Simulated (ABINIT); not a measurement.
## Positron calculation, with input and output: BiPt (part 1 of 2)

System: BiPt (4 atoms in the cell).
Method: Kohn-Sham DFT of a periodic cell, PBEsol, JTH PAW PBE v2.0, no spin polarisation (ABINIT 10.8.3).

The structure derives from an entry of the Crystallography Open Database.

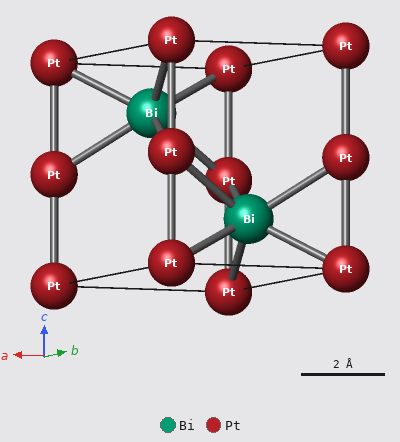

Fig. 1: The structure as given in the input (ball-and-stick view of the cell of the calculation, seen at an oblique angle). An atom can appear more than once, as a periodic image. Near neighbours in the periodic cell (some may lie outside the picture): Bi has 6 Pt at 2.84 Å; Pt has 6 Bi at 2.84 Å and 2 Pt at 2.75 Å.

## Summary

```csv
quantity,value
outcome,converged
space group (tolerance 0.01 Å),P6₃/mmc (194)
electrons treated,50
free energy,−5403.1406 eV
positron lifetime (one of the program's estimates),192.9 ps
Fermi energy,8.535 eV
gap on the k-point mesh,none (metallic)
pressure,2.19 GPa
largest force (length of the vector),under 0.001 eV/Å
hardware,"1 thread of Arm Neoverse V1, 112 GiB of memory available, shared host"
wall time,88 s
peak memory,0.16 GiB
```

Points of doubt noted for this run: cutoff too low for stress; PAW basis incomplete for positron. Spin–orbit coupling is left out, which matters for Bi and Pt.

## Input
```
# Datasets
ndtset 2

# Pseudopotentials
pp_dirpath "./"
pseudos "Bi.GGA_PBE-JTH.xml, Pt.GGA_PBE-JTH.xml"

# Structure
acell 3*1.0
rprim
     8.1541682278     0.0000000000     0.0000000000
    -4.0770841139     7.0617168319     0.0000000000
     0.0000000000     0.0000000000    10.3745964242
ntypat 2
znucl 83 78
natom 4
typat 1 1 2 2
xred
            2/3            1/3            3/4
            1/3            2/3            1/4
            0.0            0.0            1/2
            0.0            0.0            0.0

# Plane-wave basis
ecut 19.0
pawecutdg 38.0

# Exchange and correlation
ixc -116133

# SCF cycle
nstep 80

# Output
iomode 3
prteig 0
prtebands 0
prtwf 0

# Dataset 1: electrons
kptopt1 1
ngkpt1 5 5 4
nshiftk1 1
shiftk1 0.0 0.0 0.0
nband1 30
occopt1 4
tsmear1 0.2 eV
tolvrs1 1.0e-10
prtden1 1

# Dataset 2: positron in the electrons' density
positron2 1
ixcpositron2 3
getden2 1
kptopt2 0
nkpt2 1
kpt2 0.0 0.0 0.0
nband2 1
occopt2 2
occ2 1.0
posocc2 1.0
toldfe2 1.0e-7
nline2 10
nnsclo2 2
optforces2 0
optstress2 0
prtden2 0
```

Launch command:
```bash
abinit run.abi > log 2>&1
```

## What the program printed
```
.Version 10.8.3 of ABINIT
 DATASET    1 : space group P6_3/m m c (#194); Bravais hP (primitive hexag.)
================================================================================
 Values of the parameters that define the memory need for DATASET  1.
     intxc =       0    ionmov =       0      iscf =      17    lmnmax =      18
     lnmax =       6     mgfft =      45  mpssoang =       3    mqgrid =    3001
     natom =       4  nloc_mem =       2    nspden =       1   nspinor =       1
    nsppol =       1      nsym =      24    n1xccc =       1    ntypat =       2
    occopt =       4   xclevel =       2
       mpw =        2380          nfft =       58320          nkpt =          15
 PAW method is used; the additional fine FFT grid is defined by:
   mgfftf=        60    nfftf =    138240
================================================================================
================================================================================

 DATASET    2 : space group P6_3/m m c (#194); Bravais hP (primitive hexag.)
================================================================================
 Values of the parameters that define the memory need for DATASET  2.
     intxc =       0    ionmov =       0      iscf =      17    lmnmax =      18
     lnmax =       6     mgfft =      45  mpssoang =       3    mqgrid =    3001
     natom =       4  nloc_mem =       2    nspden =       1   nspinor =       1
    nsppol =       1      nsym =      24    n1xccc =       1    ntypat =       2
    occopt =       2   xclevel =       2
       mpw =        1169          nfft =       58320          nkpt =           1
 PAW method is used; the additional fine FFT grid is defined by:
   mgfftf=        60    nfftf =    138240
================================================================================
================================================================================

--------------------------------------------------------------------------------
------------- Echo of variables that govern the present computation ------------
--------------------------------------------------------------------------------
 -outvars: echo values of preprocessed input variables --------
            acell      1.0000000000E+00  1.0000000000E+00  1.0000000000E+00 Bohr
              amu      2.08980370E+02  1.95080000E+02
             ecut      1.90000000E+01 Hartree
           getden1          0
           getden2          1
              ixc     -116133
      ixcpositron1          1
      ixcpositron2          3
           jdtset        1    2
           kptopt1          1
           kptopt2          0
         kptrlatt        5    0    0      0    5    0      0    0    4
          kptrlen1     4.07708411E+01
          kptrlen2     3.00000000E+01
            natom           4
            nband1         30
            nband2          1
           ndtset           2
            ngfft          36      36      45
          ngfftdg          48      48      60
             nkpt1         15
             nkpt2          1
            nline1          4
            nline2         10
           nnsclo1          0
           nnsclo2          2
            nstep          80
             nsym          24
           ntypat           2
           occopt1          4
           occopt2          2
        optforces1          2
        optforces2          0
        optstress1          1
        optstress2          0
        pawecutdg      3.80000000E+01 Hartree
         positron1          0
         positron2          1
           prtden1          1
           prtden2          0
        prtebands           0
           prteig           0
            prtwf           0
            rprim      8.1541682278E+00  0.0000000000E+00  0.0000000000E+00
                      -4.0770841139E+00  7.0617168319E+00  0.0000000000E+00
                       0.0000000000E+00  0.0000000000E+00  1.0374596424E+01
           shiftk1     0.00000000E+00  0.00000000E+00  0.00000000E+00
           shiftk2     5.00000000E-01  5.00000000E-01  5.00000000E-01
          spgroup         194
           toldfe1     0.00000000E+00 Hartree
           toldfe2     1.00000000E-07 Hartree
           tolvrs1     1.00000000E-10
           tolvrs2     0.00000000E+00
           tsmear1     7.34986444E-03 Hartree
           tsmear2     1.00000000E-02 Hartree
            typat      1  1  2  2
           useylm           1
           xangst      2.1574999985E+00  1.2456332049E+00  4.1174999972E+00
                      -7.5314811033E-17  2.4912664098E+00  1.3724999991E+00
                       0.0000000000E+00  0.0000000000E+00  2.7449999981E+00
                       0.0000000000E+00  0.0000000000E+00  0.0000000000E+00
            xcart      4.0770841139E+00  2.3539056106E+00  7.7809473181E+00
                      -1.4232436608E-16  4.7078112213E+00  2.5936491060E+00
                       0.0000000000E+00  0.0000000000E+00  5.1872982121E+00
                       0.0000000000E+00  0.0000000000E+00  0.0000000000E+00
             xred      6.6666666667E-01  3.3333333333E-01  7.5000000000E-01
                       3.3333333333E-01  6.6666666667E-01  2.5000000000E-01
                       0.0000000000E+00  0.0000000000E+00  5.0000000000E-01
                       0.0000000000E+00  0.0000000000E+00  0.0000000000E+00
            znucl       83.00000   78.00000

================================================================================

 chkinp: Checking input parameters for consistency, jdtset=   1.

 chkinp: Checking input parameters for consistency, jdtset=   2.

================================================================================
== DATASET  1 ==================================================================

--- !DatasetInfo
iteration_state: {dtset: 1, }
dimensions: {natom: 4, nkpt: 15, mband: 30, nsppol: 1, nspinor: 1, nspden: 1, mpw: 2380, }
cutoff_energies: {ecut:  19.0, pawecutdg:  38.0, }
electrons: {nelect:   5.00000000E+01, charge:   0.00000000E+00, occopt:   4.00000000E+00, tsmear:   7.34986444E-03, }
meta: {optdriver: 0, ionmov: 0, optcell: 0, iscf: 17, paral_kgb: 0, }
...

 Real(R)+Recip(G) space primitive vectors, cartesian coordinates (Bohr,Bohr^-1):
 R(1)=  8.1541682  0.0000000  0.0000000  G(1)=  0.1226367  0.0708043  0.0000000
 R(2)= -4.0770841  7.0617168  0.0000000  G(2)=  0.0000000  0.1416086  0.0000000
 R(3)=  0.0000000  0.0000000 10.3745964  G(3)=  0.0000000  0.0000000  0.0963893
 Unit cell volume ucvol=  5.9739444E+02 bohr^3
 Angles (23,13,12)=  9.00000000E+01  9.00000000E+01  1.20000000E+02 degrees

 Coarse grid specifications (used for wave-functions):

 getcut: wavevector=  0.0000  0.0000  0.0000  ngfft=  36  36  45
         ecut(hartree)=     19.000   => boxcut(ratio)=   2.16142

 Fine grid specifications (used for densities):

 getcut: wavevector=  0.0000  0.0000  0.0000  ngfft=  48  48  60
         ecut(hartree)=     38.000   => boxcut(ratio)=   2.08412

--- Pseudopotential description ------------------------------------------------
- pspini: atom type   1  psp file is ./Bi.GGA_PBE-JTH.xml
 Pseudopotential format is: paw10
 basis_size (lnmax)=  6 (lmn_size= 18), orbitals=   0   0   1   1   2   2
 Spheres core radius: rc_sph= 2.41230754
 Shapefunction is BESSEL type: shapef(r,l)=aa(1,l)*jl(q(1,l)*r)+aa(2,l)*jl(q(2,l)*r)
 Radius for shape functions =  2.20555141
 Compensation charge density is not taken into account in XC energy/potential

- pspini: atom type   2  psp file is ./Pt.GGA_PBE-JTH.xml
 Pseudopotential format is: paw10
 basis_size (lnmax)=  6 (lmn_size= 18), orbitals=   0   0   1   1   2   2
 Spheres core radius: rc_sph= 2.51621648
 Shapefunction is SIN type: shapef(r)=[sin(pi*r/rshp)/(pi*r/rshp)]**2
 Radius for shape functions =  2.25451594
 Compensation charge density is not taken into account in XC energy/potential

   5.98569773E+03                                ecore*ucvol(ha*bohr**3)
--------------------------------------------------------------------------------

================================================================================

--- !BeginCycle
iteration_state: {dtset: 1, }
solver: {iscf: 17, nstep: 80, nline: 4, wfoptalg: 10, }
tolerances: {tolvrs: 1.00E-10, }
...

     iter   Etot(hartree)      deltaE(h)  residm     nres2
 ETOT  1  -195.88474885018    -1.959E+02 1.411E+00 2.305E+01
 ETOT  2  -198.66299971548    -2.778E+00 5.113E-02 1.785E+01
 ETOT  3  -198.55916573622     1.038E-01 5.639E-02 1.764E+00
 ETOT  4  -198.56258160989    -3.416E-03 4.718E-03 9.267E-01
 ETOT  5  -198.56030910318     2.273E-03 2.051E-03 8.533E-02
 ETOT  6  -198.56153130847    -1.222E-03 3.199E-03 3.384E-02
 ETOT  7  -198.56186303829    -3.317E-04 1.065E-03 3.185E-02
 ETOT  8  -198.56174259535     1.204E-04 3.361E-03 7.113E-03
 ETOT  9  -198.56174824419    -5.649E-06 3.911E-03 9.096E-04
 ETOT 10  -198.56175358667    -5.342E-06 1.804E-03 1.257E-04
 ETOT 11  -198.56175531842    -1.732E-06 5.849E-04 4.478E-05
 ETOT 12  -198.56175582885    -5.104E-07 8.477E-04 4.766E-06
 ETOT 13  -198.56175593964    -1.108E-07 3.029E-04 8.983E-07
 ETOT 14  -198.56175596162    -2.198E-08 4.476E-04 7.262E-07
 ETOT 15  -198.56175596366    -2.040E-09 1.434E-04 6.716E-08
 ETOT 16  -198.56175596598    -2.320E-09 2.589E-04 2.495E-08
 ETOT 17  -198.56175596636    -3.758E-10 7.671E-05 2.472E-09
 ETOT 18  -198.56175596648    -1.172E-10 1.499E-04 3.124E-10
 ETOT 19  -198.56175596654    -6.455E-11 4.229E-05 3.923E-10
 ETOT 20  -198.56175596653     7.873E-12 8.293E-05 1.450E-10
 ETOT 21  -198.56175596650     3.223E-11 2.278E-05 1.173E-10
 ETOT 22  -198.56175596651    -1.302E-11 4.492E-05 1.002E-11

 At SCF step   22       nres2   =  1.00E-11 < tolvrs=  1.00E-10 =>converged.

 Cartesian components of stress tensor (hartree/bohr^3)
  sigma(1 1)= -6.97520348E-05  sigma(3 2)=  0.00000000E+00
  sigma(2 2)= -6.97520343E-05  sigma(3 1)=  0.00000000E+00
  sigma(3 3)= -8.34131288E-05  sigma(2 1)=  0.00000000E+00

--- !ResultsGS
iteration_state: {dtset: 1, }
comment   : Summary of ground state results
lattice_vectors:
- [  8.1541682,   0.0000000,   0.0000000, ]
- [ -4.0770841,   7.0617168,   0.0000000, ]
- [  0.0000000,   0.0000000,  10.3745964, ]
lattice_lengths: [   8.15417,    8.15417,   10.37460, ]
lattice_angles: [ 90.000,  90.000, 120.000, ] # degrees, (23, 13, 12)
lattice_volume:   5.9739444E+02
convergence: {deltae: -1.302E-11, res2:  1.002E-11, residm:  4.492E-05, diffor: null, }
etotal    :  -1.98561756E+02
entropy   :   0.00000000E+00
fermie    :   3.13673116E-01
cartesian_stress_tensor: # hartree/bohr^3
- [ -6.97520348E-05,   0.00000000E+00,   0.00000000E+00, ]
- [  0.00000000E+00,  -6.97520343E-05,   0.00000000E+00, ]
- [  0.00000000E+00,   0.00000000E+00,  -8.34131288E-05, ]
pressure_GPa:   2.1862E+00
xred      :
- [  6.6667E-01,   3.3333E-01,   7.5000E-01, Bi]
- [  3.3333E-01,   6.6667E-01,   2.5000E-01, Bi]
- [  0.0000E+00,   0.0000E+00,   5.0000E-01, Pt]
- [  0.0000E+00,   0.0000E+00,   0.0000E+00, Pt]
cartesian_forces: # hartree/bohr
- [  3.63238734E-28,   5.14757408E-28,  -0.00000000E+00, ]
- [ -2.97195328E-28,  -4.76627229E-28,  -0.00000000E+00, ]
- [ -3.30217031E-29,  -1.90650892E-29,  -0.00000000E+00, ]
- [ -3.30217031E-29,  -1.90650892E-29,  -0.00000000E+00, ]
force_length_stats: {min:   3.81301784E-29, max:   6.30013942E-28, mean:   3.16991725E-28, }
...

 Integrated electronic density in atomic spheres:
 ------------------------------------------------
 Atom  Sphere_radius  Integrated_density
    1        2.41231         12.20545108
    2        2.41231         12.20545108
    3        2.51622          8.68376204
    4        2.51622          8.68376204

================================================================================

 ----iterations are completed or convergence reached----

 Mean square residual over all n,k,spin=   16.352E-08; max=  44.920E-06
 reduced coordinates (array xred) for    4 atoms
       0.666666666667      0.333333333333      0.750000000000
       0.333333333333      0.666666666667      0.250000000000
       0.000000000000      0.000000000000      0.500000000000
       0.000000000000      0.000000000000      0.000000000000
 rms dE/dt=  1.4248E-27; max dE/dt=  2.1541E-27; dE/dt below (all hartree)
    1      -0.000000000000     -0.000000000000      0.000000000000
    2       0.000000000000      0.000000000000      0.000000000000
    3       0.000000000000      0.000000000000      0.000000000000
    4       0.000000000000      0.000000000000      0.000000000000

 cartesian coordinates (angstrom) at end:
    1      2.15749999854686     1.24563320491882     4.11749999720843
    2     -0.00000000000000     2.49126640983764     1.37249999906948
    3      0.00000000000000     0.00000000000000     2.74499999813896
    4      0.00000000000000     0.00000000000000     0.00000000000000
```
